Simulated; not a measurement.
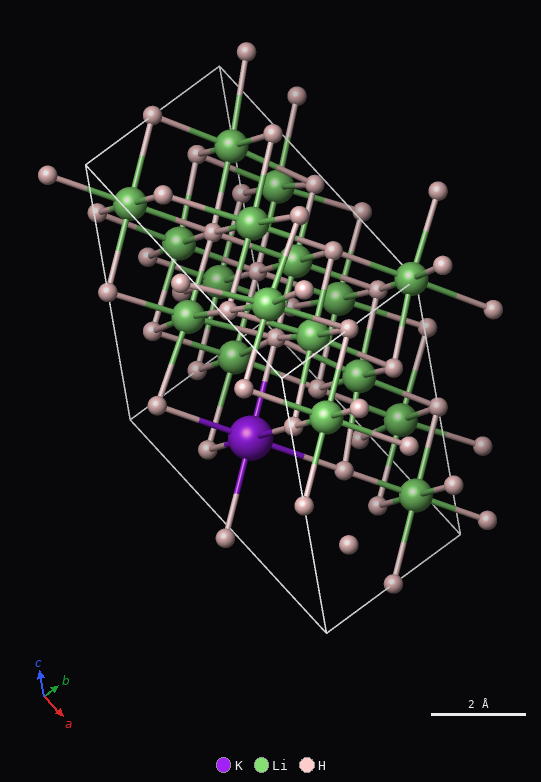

The structure as given in the input (ball-and-stick view of the cell of the calculation, seen slightly off an axis; bonded neighbours outside the cell are drawn too). Near neighbours in the crystal (not all of them lie inside the picture): K has 6 H at 2.27 Å; Li has 6 H at 1.74 to 2.08 Å; H has 1 K at 2.27 Å and 5 Li at 1.74 to 2.08 Å; H has 6 Li at 1.93 to 2.01 Å.

# Geometry relaxation of KLi₁₅H₁₆ (charge +1) (part 1 of 2)

The run: geometry relaxation of KLi₁₅H₁₆ (defect cell, 32 atoms in the cell, total charge +1). Method and program: DFT PBE, scalar-relativistic, plane waves, PAW, spin-polarised.

The structure derives from a Materials Project entry. It belongs to a series of runs on one base structure; here: K on a Li site (a), charge +1, atoms relaxed at the host's cell.

The input
```yaml
crystal:
  lattice:
    - [4.0071000521, -4.0071000521, -4.0071000521]
    - [-4.0071000521, 4.0071000521, -4.0071000521]
    - [4.0071000521, 4.0071000521, 4.0071000521]
  atoms:
    - { symbol: K, position: [0.5, 0.25, 0.25], spin: 0.143 }
    - { symbol: Li, position: [0.5, -0.0088691898, 0.5088691898] }
    - { symbol: Li, position: [0.2411308102, 0.5088691898, 0.25] }
    - { symbol: Li, position: [0.5, 0.75, 0.75] }
    - { symbol: Li, position: [0.2411308102, 0.25, 0.5088691898] }
    - { symbol: Li, position: [0.5, 0.5088691898, -0.0088691898] }
    - { symbol: Li, position: [0.2411308102, -0.0088691898, 0.7322616203] }
    - { symbol: Li, position: [0.0, 0.75, 0.25] }
    - { symbol: Li, position: [0.0177383797, 0.5088691898, 0.5088691898] }
    - { symbol: Li, position: [0.2411308102, 0.7322616203, -0.0088691898] }
    - { symbol: Li, position: [0.7588691898, 0.9911308102, 0.25] }
    - { symbol: Li, position: [0.0, 0.25, 0.75] }
    - { symbol: Li, position: [-0.0177383797, -0.0088691898, -0.0088691898] }
    - { symbol: Li, position: [0.7588691898, 0.7677383797, 0.5088691898] }
    - { symbol: Li, position: [0.7588691898, 0.5088691898, 0.7677383797] }
    - { symbol: Li, position: [0.7588691898, 0.25, -0.0088691898] }
    - { symbol: H, position: [0.7829609946, 0.25, 0.5329609946], spin: 0.143 }
    - { symbol: H, position: [0.75, 0.0, 0.75] }
    - { symbol: H, position: [0.5, 0.5329609946, 0.5329609946], spin: 0.143 }
    - { symbol: H, position: [0.75, 0.75, 0.0] }
    - { symbol: H, position: [0.5, 0.25, 0.75] }
    - { symbol: H, position: [0.7829609946, 0.5329609946, 0.25], spin: 0.143 }
    - { symbol: H, position: [0.5, -0.0329609946, -0.0329609946], spin: 0.143 }
    - { symbol: H, position: [0.25, 0.75, 0.5] }
    - { symbol: H, position: [0.25, 0.5, 0.75] }
    - { symbol: H, position: [0.5, 0.75, 0.25] }
    - { symbol: H, position: [0.0, 0.0, 0.5] }
    - { symbol: H, position: [0.2170390054, 0.25, -0.0329609946], spin: 0.143 }
    - { symbol: H, position: [0.2170390054, -0.0329609946, 0.25], spin: 0.143 }
    - { symbol: H, position: [0.0, 0.75, 0.75] }
    - { symbol: H, position: [0.0, 0.5, 0.0] }
    - { symbol: H, position: [0.0, 0.25, 0.25] }
  host:
    lattice:
      - [0.0, 2.003550026, 2.003550026]
      - [2.003550026, 0.0, 2.003550026]
      - [2.003550026, 2.003550026, 0.0]
    atoms:
      - { symbol: Li, position: [0.0, 0.0, 0.0] }
      - { symbol: H, position: [0.5, 0.5, 0.5] }
total_charge: 1
basis:
  ecutwfc: 420
  xc_grid: 2
kpoints:
  mp_grid: { grid: [2, 2, 2], shift: [0.5, 0.5, 0.5] }
hamiltonian:
  xc: pbe
scf:
  occupations: { method: gaussian, width: 0.01 }
output:
  forces: true
  stress: false
  eigenvalues: true
  populations: true
  charged_corrections:
    defect_position: [0.5, 0.25, 0.25]
    epsilon: [[14.9362, 0.0, 0.0], [0.0, 14.9362, 0.0], [0.0, 0.0, 14.9362]]
  write_density: true
  write_potential: true
  elf: true
  volumetric_format: npy
magnetization:
  spin_polarized: true
relax:
  adjacent_minimum: "off"
  f_tol: 0.025
  max_steps: 45
```

Command:
```bash
dft run input.yaml --threads 4 --pin off --max-ram 6144MiB --backend cpu --events-out ev --progress --plain --runs-dir out
```

What the program printed
```
Engine: dft, x86_64-unknown-linux-gnu
Pseudopotentials: kind: paw
Pseudopotential: K, paw, valence charge 9, recommended cutoff 420 eV (normal), K.paw
Pseudopotential: Li, paw, valence charge 3, recommended cutoff 420 eV (normal), Li.paw
Pseudopotential: H, paw, valence charge 1, recommended cutoff 420 eV (normal), H.paw
Functional definition: PBE
  parameter kappa = 0.804
  parameter beta = 0.06672455060314922
  exchange = pbe_x(kappa = kappa, mu = beta*pi^2/3)
  correlation = pbe_c(beta = beta)
Crystal: 32 atoms, lattice volume = 257.366 Å³
Basis set: ecut = 420 eV, 5017 PW (Γ), exchange–correlation on 96×96×96 points (8 copies of the dense FFT grid, shifted against one another)
Bands: 68, of which v1, the nominal top of the filled ones, is band 35 counted from 1 (34 counted from 0)
Symmetry: 48 space group operations
Space group: Im-3m (ITA 229), of the structure as read, at distance tolerance 6.4e-5 Å
Magnetic group: BNS 229.140 (UNI 1642), of the structure as read, at distance tolerance 6.4e-5 Å
k-points: 2 of 8
Non-local potential: K, projectors of the file, l = 0: 3, l = 1: 2, l = 2: 2
Non-local potential: Li, projectors of the file, l = 0: 3, l = 1: 2, l = 2: 1
Non-local potential: H, projectors of the file, l = 0: 2, l = 1: 1
PAW form: soft (Blöchl's): semilocal exchange-correlation on the pseudo side does not see the compensation charge
PAW one-centre angular grid: K, 110 points (default); XC on 64 Gauss nodes
PAW one-centre angular grid: Li, 110 points (default); XC on 64 Gauss nodes
PAW one-centre angular grid: H, 110 points (default); XC on 64 Gauss nodes
Initial density: superposition of atomic densities (chi_scale 0.1, normalization cell, long waves kept (reshape's long-wave potential 0.04 eV rms))
Starting moments: Σ|m| = 1.001 μB on 7 of 32 sites
Initial wavefunctions: pseudopotential atomic-orbital guess
Functional: x = pbe(κ = 0.804, μ = 0.2195149727645171), c = pbe(β = 0.06672455060314922)
SCF iter   1: F=—  HF=-4876.430639 eV  |F-HF|=—  |Δ(HF+E_count)|=         —  Δρ=2.91e-2 (↑2.82e-2 ↓2.91e-2)  dr2=7.55e0  dr2_m=2.34e-2  M=0.500 μB ∫|m|=0.537 μB  β_m=0.30  ethr=3.10e-3  ⟨swp⟩=6.0  Hψ=1266  notcnv=0  defer=44
preconditioner: auto → Resta (q_TF=auto, 2.191 Å⁻¹)  ε∞=2.3  [insulator: Δε(μ)=0.227 eV  Ē_g=12.225 eV  σ=0.010 eV  W_gap=0.67  n_scr=42 (ndim 8)  ℏωp=14.1 eV  f_vac=0.000  D(μ)=38.57/eV (n_scr^D=626)  ε∞_Penn≈2.3]
spin=Collinear: Resta preconditioning applied to the charge; magnetization (m = ρ↑ − ρ↓) channel mixes plain (no charge-response kernel on spin).
SCF iter   2: F=—  HF=-4875.083900 eV  |F-HF|=—  |Δ(HF+E_count)|=    1.35e0  Δρ=1.98e-2 (↑1.91e-2 ↓1.98e-2)  dr2=3.56e0  dr2_m=1.34e-2  M=0.500 μB ∫|m|=0.530 μB  β_m=0.30  ethr=3.10e-3  ⟨swp⟩=1.2  Hψ=317  notcnv=0  defer=73
SCF iter   3: F=—  HF=-4874.069564 eV  |F-HF|=—  |Δ(HF+E_count)|=    1.01e0  Δρ=3.60e-3 (↑3.60e-3 ↓3.21e-3)  dr2=3.33e-2  dr2_m=8.36e-3  M=0.500 μB ∫|m|=0.522 μB  β_m=0.30  ethr=3.10e-3  ⟨swp⟩=2.0  Hψ=260  notcnv=0  defer=73
SCF iter   4: F=—  HF=-4874.089894 eV  |F-HF|=—  |Δ(HF+E_count)|=   2.03e-2  Δρ=2.54e-3 (↑2.54e-3 ↓2.30e-3)  dr2=1.60e-2  dr2_m=4.79e-3  M=0.500 μB ∫|m|=0.523 μB  β_m=0.30  ethr=4.82e-5  ⟨swp⟩=2.0  Hψ=344  notcnv=0  defer=104
SCF iter   5: F=—  HF=-4874.114746 eV  |F-HF|=—  |Δ(HF+E_count)|=   2.49e-2  Δρ=1.12e-3 (↑1.12e-3 ↓1.11e-3)  dr2=5.78e-4  dr2_m=2.68e-3  M=0.500 μB ∫|m|=0.522 μB  β_m=0.30  ethr=2.32e-5  ⟨swp⟩=2.0  Hψ=260  notcnv=0  defer=104
SCF iter   6: F=—  HF=-4874.116780 eV  |F-HF|=—  |Δ(HF+E_count)|=   2.03e-3  Δρ=8.17e-4 (↑8.04e-4 ↓8.17e-4)  dr2=9.14e-5  dr2_m=1.52e-3  M=0.500 μB ∫|m|=0.522 μB  β_m=0.30  ethr=8.38e-7  ⟨swp⟩=2.0  Hψ=266  notcnv=0  defer=104
SCF iter   7: F=—  HF=-4874.117664 eV  |F-HF|=—  |Δ(HF+E_count)|=   8.83e-4  Δρ=6.11e-4 (↑6.06e-4 ↓6.11e-4)  dr2=4.35e-6  dr2_m=8.72e-4  M=0.500 μB ∫|m|=0.523 μB  β_m=0.30  ethr=2.26e-8  ⟨swp⟩=15.8  Hψ=2471  notcnv=0
Mixer restart at iter 7: flushing history
spin-set hold released at iteration 7 (site moments contracting): the magnetisation degrees of freedom join the quasi-Newton model from the next iteration; the mixer history was flushed
SCF iter   8: F=—  HF=-4874.118162 eV  |F-HF|=—  |Δ(HF+E_count)|=   4.99e-4  Δρ=4.70e-4 (↑4.58e-4 ↓4.70e-4)  dr2=3.37e-6  dr2_m=5.06e-4  M=0.500 μB ∫|m|=0.523 μB  β_m=0.65  ethr=6.31e-9  ⟨swp⟩=10.0  Hψ=1569  notcnv=0
SCF iter   9: F=—  HF=-4874.118852 eV  |F-HF|=—  |Δ(HF+E_count)|=   6.90e-4  Δρ=3.45e-5 (↑3.45e-5 ↓2.93e-5)  dr2=3.10e-7  dr2_m=2.33e-6  M=0.500 μB ∫|m|=0.524 μB  β_m=0.79  ethr=4.88e-9  ⟨swp⟩=11.5  Hψ=1806  notcnv=0
SCF iter  10: F=—  HF=-4874.118856 eV  |F-HF|=—  |Δ(HF+E_count)|=   3.61e-6  Δρ=7.93e-6 (↑7.93e-6 ↓7.11e-6)  dr2=3.55e-8  dr2_m=1.29e-7  M=0.500 μB ∫|m|=0.524 μB  β_m=0.89  ethr=4.49e-10  ⟨swp⟩=8.0  Hψ=1279  notcnv=0
SCF iter  11: F=-4874.118856 eV  HF=-4874.118856 eV  |F-HF|=1.98e-9  |Δ(HF+E_count)|=   2.63e-7  Δρ=8.64e-7 (↑8.64e-7 ↓5.53e-7)  dr2=1.15e-9  dr2_m=8.86e-10  M=0.500 μB ∫|m|=0.524 μB  ethr=5.15e-11  ⟨swp⟩=6.2  Hψ=843  notcnv=0
SCF 1 converged in 11 iterations: F = -4874.118856 eV  dr2 = 1.15e-9
  greatest PAW one-centre occupation: 1.000 electrons in one spin orbital (limit 2), on the Li atom at site 7 (counted from 0), in its partial waves of l = 0
relax step   1: F+E_penalty+E_count = -4874.11885616 eV  Δ(F+E_penalty+E_count) = +0.000e0 eV  max|allowed force component| = 4.900e-2 eV/Å  Δτ_max = 0.0000 Å  (11 SCF iters, dr2 threshold 1.56e-5 eV, accepted)
Initial density: handed on by an earlier stage of this run
Starting moments: Σ|m| = 1.001 μB on 7 of 32 sites; this step starts from the density that it was given
Initial wavefunctions: those handed on with the density
iter 1 solved again at ethr=1.57e-5 eV; its pass at ethr=3.10e-3 eV (dr2=1.08e-2 eV) is discarded
SCF iter   1: F=—  HF=-4874.128194 eV  |F-HF|=—  |Δ(HF+E_count)|=         —  Δρ=8.65e-4 (↑6.96e-4 ↓8.65e-4)  dr2=1.10e-2  dr2_m=2.72e-5  M=0.500 μB ∫|m|=0.524 μB  β_m=0.30  ethr=1.57e-5  ⟨swp⟩=1.2  Hψ=696  notcnv=0  defer=101
preconditioner: auto → Resta (q_TF=auto, 2.191 Å⁻¹)  ε∞=2.4  [insulator: Δε(μ)=0.122 eV  Ē_g=11.994 eV  σ=0.010 eV  W_gap=0.67  n_scr=42 (ndim 8)  ℏωp=14.1 eV  f_vac=0.000  D(μ)=38.57/eV (n_scr^D=626)  ε∞_Penn≈2.4]
spin=Collinear: Resta preconditioning applied to the charge; magnetization (m = ρ↑ − ρ↓) channel mixes plain (no charge-response kernel on spin).
SCF iter   2: F=—  HF=-4874.126023 eV  |F-HF|=—  |Δ(HF+E_count)|=   2.17e-3  Δρ=5.38e-4 (↑4.31e-4 ↓5.38e-4)  dr2=4.38e-3  dr2_m=1.15e-5  M=0.500 μB ∫|m|=0.524 μB  β_m=0.55  ethr=1.57e-5  ⟨swp⟩=2.0  Hψ=190  notcnv=0  defer=101
SCF iter   3: F=—  HF=-4874.124687 eV  |F-HF|=—  |Δ(HF+E_count)|=   1.34e-3  Δρ=6.42e-5 (↑6.42e-5 ↓6.27e-5)  dr2=2.89e-5  dr2_m=2.79e-7  M=0.500 μB ∫|m|=0.524 μB  β_m=0.72  ethr=6.34e-6  ⟨swp⟩=2.0  Hψ=256  notcnv=0  defer=101
SCF iter   4: F=—  HF=-4874.124639 eV  |F-HF|=—  |Δ(HF+E_count)|=   4.73e-5  Δρ=1.04e-5 (↑1.04e-5 ↓1.04e-5)  dr2=1.32e-6  dr2_m=2.34e-8  M=0.500 μB ∫|m|=0.524 μB  β_m=0.85  ethr=4.18e-8  ⟨swp⟩=2.0  Hψ=208  notcnv=0  defer=101
iter 5 did not close the SCF: its close was put off for a magnetic moment that had not settled (scf_convergence_deferred on its scf_iter line)
SCF iter   5: F=-4874.124639 eV  HF=-4874.124639 eV  |F-HF|=1.33e-8  |Δ(HF+E_count)|=   1.18e-7  Δρ=1.89e-6 (↑1.89e-6 ↓1.64e-6)  dr2=2.25e-8  dr2_m=1.09e-9  M=0.500 μB ∫|m|=0.524 μB  β_m=0.90  ethr=1.45e-10  ⟨swp⟩=12.2  Hψ=1577  notcnv=0
SCF iter   6: F=-4874.124639 eV  HF=-4874.124639 eV  |F-HF|=5.35e-10  |Δ(HF+E_count)|=   1.84e-8  Δρ=4.36e-7 (↑4.36e-7 ↓3.77e-7)  dr2=1.16e-9  dr2_m=5.80e-11  M=0.500 μB ∫|m|=0.524 μB  ethr=3.25e-11  ⟨swp⟩=3.8  Hψ=849  notcnv=0
SCF 2 converged in 6 iterations: F = -4874.124639 eV  dr2 = 1.16e-9
  greatest PAW one-centre occupation: 1.000 electrons in one spin orbital (limit 2), on the Li atom at site 11 (counted from 0), in its partial waves of l = 0
relax step   2: F+E_penalty+E_count = -4874.12463939 eV  Δ(F+E_penalty+E_count) = -5.783e-3 eV  max|allowed force component| = 2.235e-2 eV/Å  Δτ_max = 0.0217 Å  (6 SCF iters, accepted)
```

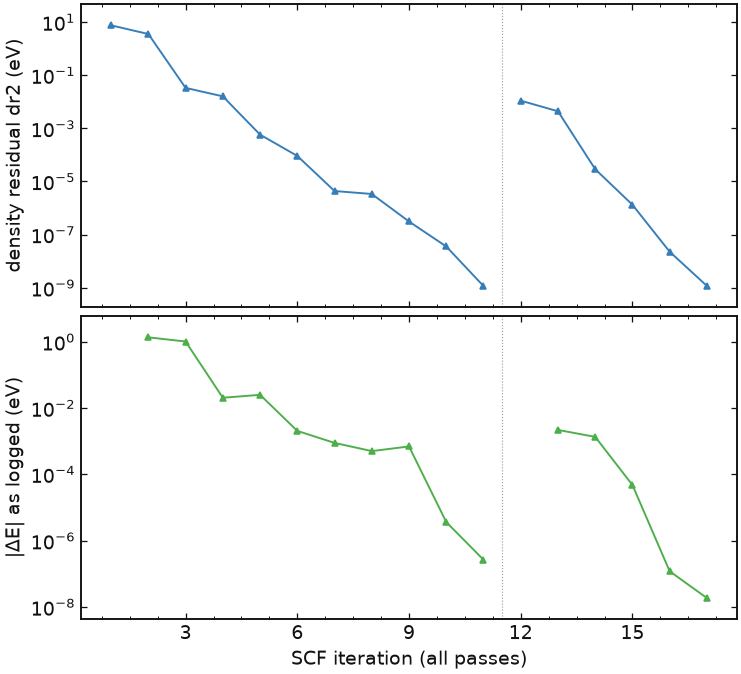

Convergence of the self-consistent field: density residual dr2 and size of the energy change against the SCF iteration. The dotted lines part the SCF passes of the relaxation: geometry steps, rejected trials and re-solves on a re-selected basis. The passes take 11 and 6 iterations.

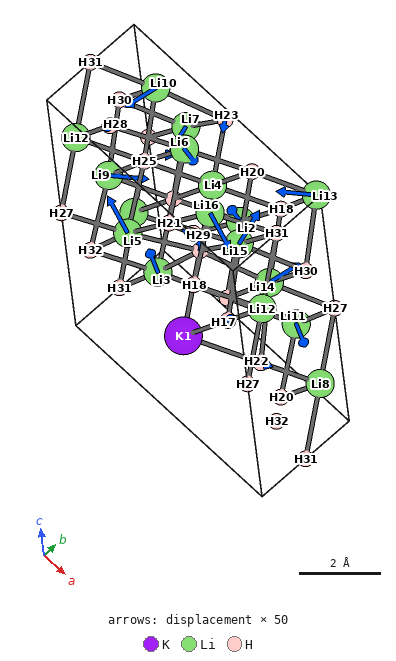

The starting structure with the displacements as blue arrows, magnified 50 times (ball-and-stick view of the cell of the calculation, seen slightly off an axis). The energy falls by 0.2 meV per atom in 1 geometry step. The largest force component goes from 0.049 to 0.022 eV/Å. The largest moves, 0.022 Å, are those of 12 atoms (Li2, Li3, Li5, Li6 and others). By element the largest moves are Li 0.022 Å, H 0.008 Å. K stays in place. The cell stays as it was. Distances before and after: Li10–H25 1.934 → 1.919 Å, Li10–H23 2.084 → 2.098 Å, Li12–H17 1.739 → 1.732 Å, K1–H17 2.268 → 2.275 Å. (Atoms are counted from 1 in the order of the input.)

```
SCF converged after 6 iterations
Magnetization: 0.5000 μB (34.7500 up, 34.2500 down)
Absolute magnetization: 0.5244 μB (∫|ρ↑−ρ↓|, with the PAW one-centre terms)
Spin contamination: 0.0005 ħ² per cell (⟨S²⟩ above its minimum at these occupations)
Per-site moments (μB) at R_I (Å): [(0.00756194134182266, 0.9385440136824591), (0.0002317991168105471, 0.7916119261553074), (0.0002317991168105931, 0.7916119261553075), (0.0003999120294732228, 0.7143847578087907), (0.0002317991168105203, 0.7916119261553075), (0.0002317991168105551, 0.7916119261553074), (0.00023179911681056158, 0.7916119261553073), (0.0003999120294732625, 0.7143847578087907), (0.0002317991168105323, 0.7916119261553073), (0.00023179911681055538, 0.7916119261553073), (0.00023179911681054706, 0.7916119261553075), (0.00039991202947318663, 0.7143847578087907), (0.0002317991168105398, 0.7916119261553073), (0.0002317991168105735, 0.7916119261553067), (0.0002317991168105375, 0.7916119261553073), (0.00023179911681050808, 0.7916119261553073), (0.030158623587835776, 0.7143847578087911), (0.014114013696537376, 0.7916119261553073), (0.03015862358783572, 0.7143847578087907), (0.014114013696537378, 0.7916119261553073), (0.02750156810723972, 0.8280012462510025), (0.03015862358783574, 0.7143847578087911), (0.030158623587835748, 0.7143847578087907), (0.014114013696537328, 0.7916119261553073), (0.014114013696537335, 0.7916119261553073), (0.027501568107239756, 0.8280012462510027), (0.014114013696537357, 0.7916119261553067), (0.030158623587835724, 0.7143847578087907), (0.030158623587835724, 0.7143847578087907), (0.027501568107239773, 0.828001246251003), (0.01411401369653733, 0.7916119261553073), (0.027501568107239752, 0.828001246251003)]
Free energy (F): -4874.124639 eV
Harris-Foulkes:  -4874.124639 eV  (|F-HF|=5.35e-10)
Internal energy: -4874.122711 eV  (E = F + TS)
E sigma→0 (E₀):  -4874.123675 eV
Entropy (-TS):   -0.001928 eV (-0.060 meV/atom)
Fermi energy:    1.456854 eV
--- Per-component energies (eV) ---
  E_band       = -1424.955211
  E_kinetic    = 809.197557
  E_local      = -2402.910273  (includes V_loc(G=0)·N_el)
  E_nonlocal   = -461.049798
  E_hartree    = 711.292703
  E_xc         = -442.843703
  E_vxc        = -562.270033  (∫ρ·V_xc dr)
  E_paw        = -1105.964394  (= ΣΔE_a)
  E_vpaw       = -230.490572  (= ΣTr[D̂ρ^β])
  E_aug_tail   = -0.017975  (compensation charges beyond the density's cutoff)
  E_ewald      = -1981.826827
  E_smearing   = -0.001928  (= −TS)
  E_closure    = -0.000000  (closes the sum)
  E_deformation_potential = 13.025148  (in the stress; not in F)
  Σ components = -4874.124639   (vs F -4874.124639, Δ=0.00e0)
```

Timing: the PBE relaxation behind this (32 atoms in its input) took 6 s (wall time) on 4 threads of Intel Xeon Platinum 8488C (Sapphire Rapids), with a peak memory of 0.73 GiB. The machine was shared with other jobs. The program was a development build.
